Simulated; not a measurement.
A periodic structure is given below.

```
Ti Al
1.0
     2.88112    0.00000    0.00000
    -1.44056    2.49512    0.00000
     0.00000    0.00000    4.64864
Ti Al
1 1
Direct
  0.00000 0.00000 0.00000
  0.33333 0.66667 0.50000
```

Give a crystallographic description of this input.

Answer. Chemical formula TiAl. The lattice is primitive hexagonal and the space group P-6m2 (No. 187). The cell has 2 atoms, namely 1 Ti, 1 Al. Each Ti atom is coordinated by six Ti and six Al in an anticuboctahedral arrangement (2.88 Å to Ti, 2.86 Å to Al). The neighbours of Al are six Ti and six Al in an anticuboctahedral arrangement (2.86 Å to Ti, 2.88 Å to Al). The bonds build a three-dimensional framework.

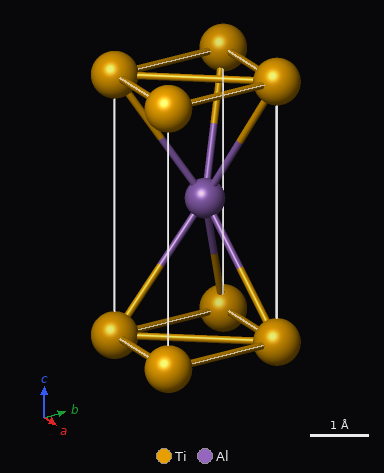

Ball-and-stick drawing of the structure, looking slightly off an axis. The parallelepiped is the conventional unit cell. Colours: titanium orange, aluminium purple.

It goes back to a structure listed in the Materials Project. Earlier steps of the study may have refined or changed the cell and positions. It was run through an electronic-structure code as a DFT input.

The PBE single point behind this (2 atoms in its input) took 3.7 s of wall time on one thread of Arm Neoverse V2, with a peak memory of 0.33 GiB. Launch command: `dft run input.yaml --threads 1 --pin off --max-ram 2560MiB --backend cpu --events-out ev --progress --plain --runs-dir out`. The host was shared, so the time is rough. The program was a development build.
